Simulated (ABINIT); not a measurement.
**Single-point calculation, with input and output: TaN**

System: TaN (Fm-3m, 2 atoms in the cell).
Method: Kohn-Sham DFT of a periodic cell, PBE, PseudoDojo NC SR PBE v0.4.1 standard, no spin polarisation (ABINIT 10.8.3).

The structure derives from a Materials Project entry.

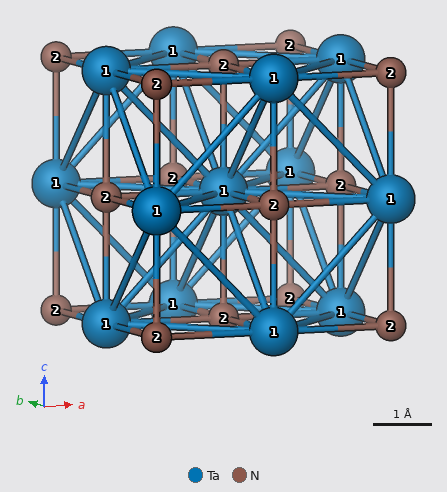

Fig. 1: The structure (ball-and-stick view of the cell 4 times as large as that of the calculation, set on its symmetry axes, seen slightly off an axis; atoms are numbered from 1 in the order of the input). An atom can appear more than once, as a periodic image. Near neighbours in the periodic cell (some may lie outside the picture): Ta has 6 N at 2.21 Å and 12 Ta at 3.13 Å; N has 6 Ta at 2.21 Å.

Summary

- outcome: converged
- space group (tolerance 0.01 Å): Fm-3m (225)
- electrons treated: 18
- free energy: −2055.5130 eV
- Fermi energy: 16.210 eV
- gap on the k-point mesh: none (metallic)
- pressure: −1.94 GPa
- largest force (length of the vector): under 0.001 eV/Å
- hardware: 1 thread of Arm Neoverse V1, 24 GiB of memory available, shared host
- wall time: 19 s
- peak memory: 0.06 GiB

Notes

Spin–orbit coupling is left out, which matters for Ta.

Input file
```
# Pseudopotentials
pp_dirpath "./"
pseudos "Ta.upf, N.upf"

# Structure
acell 5.9097083415 5.9097083415 5.9097083415
rprim
     0.0000000000     0.7071067812     0.7071067812
     0.7071067812     0.0000000000     0.7071067812
     0.7071067812     0.7071067812     0.0000000000
ntypat 2
znucl 73 7
natom 2
typat 1 2
xred
     0.5000000000     0.5000000000     0.5000000000
     0.0000000000     0.0000000000     0.0000000000

# Plane-wave basis
ecut 35.0

# k points
kptopt 1
ngkpt 8 8 8
nshiftk 1
shiftk 0.0 0.0 0.0

# Exchange and correlation
ixc 11

# Bands and occupations
nband 13
occopt 3
tsmear 0.00183747

# SCF cycle
nstep 100
tolvrs 1.0e-10

# Output
iomode 3
prtwf 0
prteig 0
prtebands 0
enunit 2
prtden 1
prtvha 1
prtvclmb 1
prtpot 1
prtelf 1
```

Command:
```bash
abinit run.abi > log 2>&1
```

The program's output
```
.Version 10.8.3 of ABINIT
 Symmetries : space group Fm -3 m (#225); Bravais cF (face-center cubic)
================================================================================
 Values of the parameters that define the memory need of the present run
     intxc =       0    ionmov =       0      iscf =       7    lmnmax =       8
     lnmax =       8     mgfft =      32  mpssoang =       4    mqgrid =    3001
     natom =       2  nloc_mem =       1    nspden =       1   nspinor =       1
    nsppol =       1      nsym =      48    n1xccc =    2501    ntypat =       2
    occopt =       3   xclevel =       2
       mpw =        1456          nfft =       32768          nkpt =          29
================================================================================
================================================================================

--------------------------------------------------------------------------------
------------- Echo of variables that govern the present computation ------------
--------------------------------------------------------------------------------
 -outvars: echo values of preprocessed input variables --------
            acell      5.9097083415E+00  5.9097083415E+00  5.9097083415E+00 Bohr
              amu      1.80947900E+02  1.40067400E+01
             ecut      3.50000000E+01 Hartree
           enunit           2
              ixc          11
         kptrlatt        8    0    0      0    8    0      0    0    8
          kptrlen      4.72776667E+01
            natom           2
            nband          13
            ngfft          32      32      32
             nkpt          29
            nstep         100
             nsym          48
           ntypat           2
           occopt           3
        prtebands           0
           prteig           0
           prtelf           1
           prtpot           1
         prtvclmb           1
           prtvha           1
            prtwf           0
            rprim      0.0000000000E+00  7.0710678120E-01  7.0710678120E-01
                       7.0710678120E-01  0.0000000000E+00  7.0710678120E-01
                       7.0710678120E-01  7.0710678120E-01  0.0000000000E+00
          spgroup         225
           tolvrs      1.00000000E-10
           tsmear      1.83747000E-03 Hartree
            typat      1  2
           xangst      2.2113229986E+00  2.2113229986E+00  2.2113229986E+00
                       0.0000000000E+00  0.0000000000E+00  0.0000000000E+00
            xcart      4.1787948432E+00  4.1787948432E+00  4.1787948432E+00
                       0.0000000000E+00  0.0000000000E+00  0.0000000000E+00
             xred      5.0000000000E-01  5.0000000000E-01  5.0000000000E-01
                       0.0000000000E+00  0.0000000000E+00  0.0000000000E+00
            znucl       73.00000    7.00000

================================================================================

 chkinp: Checking input parameters for consistency.

================================================================================
== DATASET  1 ==================================================================

--- !DatasetInfo
iteration_state: {dtset: 1, }
dimensions: {natom: 2, nkpt: 29, mband: 13, nsppol: 1, nspinor: 1, nspden: 1, mpw: 1456, }
cutoff_energies: {ecut:  35.0, pawecutdg:  -1.0, }
electrons: {nelect:   1.80000000E+01, charge:   0.00000000E+00, occopt:   3.00000000E+00, tsmear:   1.83747000E-03, }
meta: {optdriver: 0, ionmov: 0, optcell: 0, iscf: 7, paral_kgb: 0, }
...

 Exchange-correlation functional for the present dataset will be:
  GGA: Perdew-Burke-Ernzerhof functional - ixc=11
  J.P.Perdew, K.Burke, M.Ernzerhof, PRL 77, 3865 (1996)

 Real(R)+Recip(G) space primitive vectors, cartesian coordinates (Bohr,Bohr^-1):
 R(1)=  0.0000000  4.1787948  4.1787948  G(1)= -0.1196517  0.1196517  0.1196517
 R(2)=  4.1787948  0.0000000  4.1787948  G(2)=  0.1196517 -0.1196517  0.1196517
 R(3)=  4.1787948  4.1787948  0.0000000  G(3)=  0.1196517  0.1196517 -0.1196517
 Unit cell volume ucvol=  1.4594296E+02 bohr^3
 Angles (23,13,12)=  6.00000000E+01  6.00000000E+01  6.00000000E+01 degrees

 getcut: wavevector=  0.0000  0.0000  0.0000  ngfft=  32  32  32
         ecut(hartree)=     35.000   => boxcut(ratio)=   2.03322

--- Pseudopotential description ------------------------------------------------
- pspini: atom type   1  psp file is ./Ta.upf
12 -101130 3 -1 1450                          pspcod,pspxc,lmax,lloc,mmax
     nproj     2     2     2     2

- pspini: atom type   2  psp file is ./N.upf
12 -101130 1 -1 1058                          pspcod,pspxc,lmax,lloc,mmax
     nproj     2     2     0     0

   4.84126662E+02                                ecore*ucvol(ha*bohr**3)
--------------------------------------------------------------------------------

================================================================================

--- !BeginCycle
iteration_state: {dtset: 1, }
solver: {iscf: 7, nstep: 100, nline: 4, wfoptalg: 0, }
tolerances: {tolvrs: 1.00E-10, }
...

     iter   Etot(hartree)      deltaE(h)  residm     vres2
 ETOT  1  -75.363628686608    -7.536E+01 1.442E-01 5.486E+02
 ETOT  2  -75.239626165340     1.240E-01 2.588E-02 1.058E+03
 ETOT  3  -75.536556461930    -2.969E-01 1.888E-02 6.571E+00
 ETOT  4  -75.538663557460    -2.107E-03 1.353E-03 1.469E-01
 ETOT  5  -75.538709359880    -4.580E-05 2.494E-04 3.591E-03
 ETOT  6  -75.538710015407    -6.555E-07 1.993E-04 2.022E-04
 ETOT  7  -75.538710046526    -3.112E-08 5.391E-05 1.198E-05
 ETOT  8  -75.538710050140    -3.614E-09 8.825E-05 1.125E-07
 ETOT  9  -75.538710050164    -2.461E-11 3.702E-05 2.154E-10
 ETOT 10  -75.538710050167    -2.842E-12 4.070E-05 2.564E-12

 At SCF step   10       vres2   =  2.56E-12 < tolvrs=  1.00E-10 =>converged.

 Compute ELF
--------------------------------------------------------------------------------

 Compute kinetic energy density

 Compute gradient of the electron density
 Electron Localization Function (ELF) [min:0;max:1]
)     Maximum=    8.5203E-01  at reduced coord.    0.4375    0.4375    0.7188
)     Minimum=    3.0527E-05  at reduced coord.    0.0000    0.0000    0.0000
   Integrated=    5.5592E+01

--------------------------------------------------------------------------------
 End of ELF section

 Cartesian components of stress tensor (hartree/bohr^3)
  sigma(1 1)=  6.58650641E-05  sigma(3 2)=  0.00000000E+00
  sigma(2 2)=  6.58650641E-05  sigma(3 1)=  0.00000000E+00
  sigma(3 3)=  6.58650641E-05  sigma(2 1)=  0.00000000E+00

--- !ResultsGS
iteration_state: {dtset: 1, }
comment   : Summary of ground state results
lattice_vectors:
- [  0.0000000,   4.1787948,   4.1787948, ]
- [  4.1787948,   0.0000000,   4.1787948, ]
- [  4.1787948,   4.1787948,   0.0000000, ]
lattice_lengths: [   5.90971,    5.90971,    5.90971, ]
lattice_angles: [ 60.000,  60.000,  60.000, ] # degrees, (23, 13, 12)
lattice_volume:   1.4594296E+02
convergence: {deltae: -2.842E-12, res2:  2.564E-12, residm:  4.070E-05, diffor: null, }
etotal    :  -7.55387101E+01
entropy   :   0.00000000E+00
fermie    :   5.95713729E-01
cartesian_stress_tensor: # hartree/bohr^3
- [  6.58650641E-05,   0.00000000E+00,   0.00000000E+00, ]
- [  0.00000000E+00,   6.58650641E-05,   0.00000000E+00, ]
- [  0.00000000E+00,   0.00000000E+00,   6.58650641E-05, ]
pressure_GPa:  -1.9378E+00
xred      :
- [  5.0000E-01,   5.0000E-01,   5.0000E-01, Ta]
- [  0.0000E+00,   0.0000E+00,   0.0000E+00,  N]
cartesian_forces: # hartree/bohr
- [ -0.00000000E+00,  -0.00000000E+00,  -0.00000000E+00, ]
- [ -0.00000000E+00,  -0.00000000E+00,  -0.00000000E+00, ]
force_length_stats: {min:   0.00000000E+00, max:   0.00000000E+00, mean:   0.00000000E+00, }
...

 Integrated electronic density in atomic spheres:
 ------------------------------------------------
 Atom  Sphere_radius  Integrated_density
    1        2.00000          9.29428197
    2        2.00000          5.36041367
================================================================================

 ----iterations are completed or convergence reached----

 Mean square residual over all n,k,spin=   24.859E-08; max=  40.702E-06
 reduced coordinates (array xred) for    2 atoms
       0.500000000000      0.500000000000      0.500000000000
       0.000000000000      0.000000000000      0.000000000000
 rms dE/dt=  0.0000E+00; max dE/dt=  0.0000E+00; dE/dt below (all hartree)
    1       0.000000000000      0.000000000000      0.000000000000
    2       0.000000000000      0.000000000000      0.000000000000

 cartesian coordinates (angstrom) at end:
    1      2.21132299855433     2.21132299855433     2.21132299855433
    2      0.00000000000000     0.00000000000000     0.00000000000000

 cartesian forces (hartree/bohr) at end:
    1     -0.00000000000000    -0.00000000000000    -0.00000000000000
    2     -0.00000000000000    -0.00000000000000    -0.00000000000000
 frms,max,avg= 0.0000000E+00 0.0000000E+00   0.000E+00  0.000E+00  0.000E+00 h/b

 cartesian forces (eV/Angstrom) at end:
    1     -0.00000000000000    -0.00000000000000    -0.00000000000000
    2     -0.00000000000000    -0.00000000000000    -0.00000000000000
 frms,max,avg= 0.0000000E+00 0.0000000E+00   0.000E+00  0.000E+00  0.000E+00 e/A
 length scales=  5.909708341500  5.909708341500  5.909708341500 bohr
              =  3.127282975284  3.127282975284  3.127282975284 angstroms
 Fermi (or HOMO) energy (hartree) =   0.59571   Average Vxc (hartree)=  -0.50618
 Eigenvalues (hartree) for nkpt=  29  k points:
 kpt#   1, nband= 13, wtk=  0.00195, kpt=  0.0000  0.0000  0.0000 (reduced coord)
  -1.96302   -0.72143   -0.72143   -0.72143   -0.09364    0.45367    0.45367    0.45367
   0.51869    0.51869    0.51869    0.59708    0.59708
      occupation numbers for kpt#   1
   2.00000    2.00000    2.00000    2.00000    2.00000    2.00000    2.00000    2.00000
   2.00000    2.00000    2.00000    0.64552    0.64552
 prteigrs : prtvol=0 or 1, do not print more k-points.

 Fermi (or HOMO) energy (eV) =  16.21020   Average Vxc (eV)= -13.77395
 Eigenvalues (   eV  ) for nkpt=  29  k points:
 kpt#   1, nband= 13, wtk=  0.00195, kpt=  0.0000  0.0000  0.0000 (reduced coord)
 -53.41654  -19.63117  -19.63117  -19.63117   -2.54804   12.34493   12.34493   12.34493
  14.11436   14.11436   14.11436   16.24725   16.24725
 prteigrs : prtvol=0 or 1, do not print more k-points.

--- !EnergyTerms
iteration_state     : {dtset: 1, }
comment             : Components of total free energy in Hartree
kinetic             :  2.43140325031090E+01
hartree             :  7.63608095144759E+00
xc                  : -1.79191778228522E+01
Ewald energy        : -6.16881514947373E+01
psp_core            :  3.31723206477766E+00
local_psp           : -3.48515116362406E+01
non_local_psp       :  3.65304642740733E+00
internal            : -7.55384490070886E+01
'-kT*entropy'       : -2.61043078571152E-04
total_energy        : -7.55387100501672E+01
total_energy_eV     : -2.05551301569827E+03
band_energy         : -5.28456100202275E+00
...

 Cartesian components of stress tensor (hartree/bohr^3)
  sigma(1 1)=  6.58650641E-05  sigma(3 2)=  0.00000000E+00
  sigma(2 2)=  6.58650641E-05  sigma(3 1)=  0.00000000E+00
  sigma(3 3)=  6.58650641E-05  sigma(2 1)=  0.00000000E+00

-Cartesian components of stress tensor (GPa)         [Pressure= -1.9378E+00 GPa]
- sigma(1 1)=  1.93781709E+00  sigma(3 2)=  0.00000000E+00
- sigma(2 2)=  1.93781709E+00  sigma(3 1)=  0.00000000E+00
- sigma(3 3)=  1.93781709E+00  sigma(2 1)=  0.00000000E+00

== END DATASET(S) ==============================================================
================================================================================

 -outvars: echo values of variables after computation  --------
            acell      5.9097083415E+00  5.9097083415E+00  5.9097083415E+00 Bohr
           etotal     -7.5538710050E+01
            fcart     -0.0000000000E+00 -0.0000000000E+00 -0.0000000000E+00
                      -0.0000000000E+00 -0.0000000000E+00 -0.0000000000E+00
            rprim      0.0000000000E+00  7.0710678120E-01  7.0710678120E-01
                       7.0710678120E-01  0.0000000000E+00  7.0710678120E-01
                       7.0710678120E-01  7.0710678120E-01  0.0000000000E+00
           strten      6.5865064129E-05  6.5865064129E-05  6.5865064129E-05
                       0.0000000000E+00  0.0000000000E+00  0.0000000000E+00
           xangst      2.2113229986E+00  2.2113229986E+00  2.2113229986E+00
                       0.0000000000E+00  0.0000000000E+00  0.0000000000E+00
             xred      5.0000000000E-01  5.0000000000E-01  5.0000000000E-01
                       0.0000000000E+00  0.0000000000E+00  0.0000000000E+00
 Calculation completed.
```
